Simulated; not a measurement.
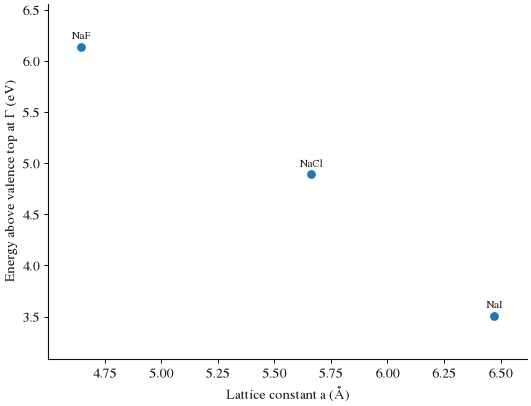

Lowest conduction level at Γ, counted from the valence-band top at Γ, for three rocksalt crystals against the lattice constant, each in its database cell. All by the program with PBEsol, without spin-orbit coupling, no moments; potentials: built-in PAW set.

Question: How does the value at Γ change from F to I?

Answer: NaF 6.14, NaCl 4.89 and NaI 3.51 eV: it falls at each step to the heavier element.

```csv
compound,a (Å),k mesh,Γ (eV)
NaF,4.647,10×10×10,6.14
NaCl,5.663,8×8×8,4.89
NaI,6.473,8×8×8,3.51
```

The PAW data sets were made with another functional. LDA, GGA and most meta-GGA functionals understate gaps. NaI: spin-orbit coupling is left out, which matters for I.

Timing: 3 timed runs behind this (inputs of 2 atoms) took 1.9 to 3.1 s of wall time each, on one thread of Intel Xeon Platinum 8488C (Sapphire Rapids), where recorded. Some hosts were shared with other jobs. The program was a development build.
